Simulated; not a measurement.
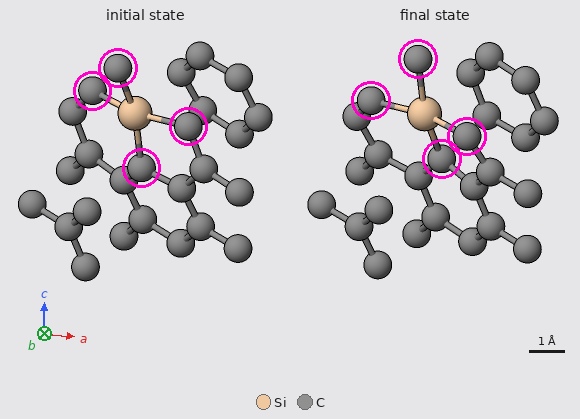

The two relaxed end points of a path for a defect cell of composition SiC₃₀ (31 atoms in the cell). A ball-and-stick model of the atoms within 3.8 Å of the middle of the path, seen along the b axis. The atoms that move most are ringed. Bonds to atoms that aren't drawn are left out.

Level of theory: DFT PBE+D3(BJ), scalar-relativistic, plane waves, PAW.

Settings: plane-wave cutoff 420 eV; k-point mesh 2 × 2 × 2; Gaussian smearing 0.02 eV; 5 movable images; climbing image.

### Predict the minimum-energy path and its barrier.

The two ends have the same energy, and the highest point, image 3, lies 0.32 eV above the start. A C atom travels furthest, 0.49 Å from end to end, along [1 1 1], on a straight line. It doesn't move alone: C (0.49 Å), C (0.49 Å), C (0.49 Å) move with it. The band converged in 4 iterations. The largest component of the band force went from 0.84 to 0.013 eV/Å. The climbing image converged on the top of the path. Its curvatures weren't checked.

Energies of the converged images:

```csv
image,path (Å),E (eV)
0,0.00,0.000
1,0.21,0.035
2,0.42,0.159
3,0.63,0.318
4,0.84,0.159
5,1.05,0.035
6,1.26,0.000
```

The geometry at the top of the path:

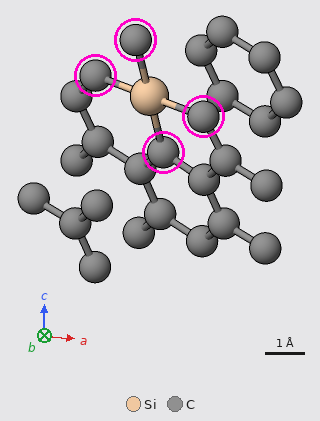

Limits of the set-up: the periodic images lie only 6.6 Å apart, so the values are limited by the cell's size.

A run of the PBE+D3(BJ) path search behind this (31 atoms in its input) took 51 s (wall time) on 4 threads of Intel Xeon 6975P-C (Granite Rapids), with a peak memory of 1.4 GiB. Launch command: `dft run input.yaml --threads 4 --pin off --max-ram 10240MiB --backend cpu --events-out ev --progress --plain --runs-dir out`. The host was shared, and the program was a development build.
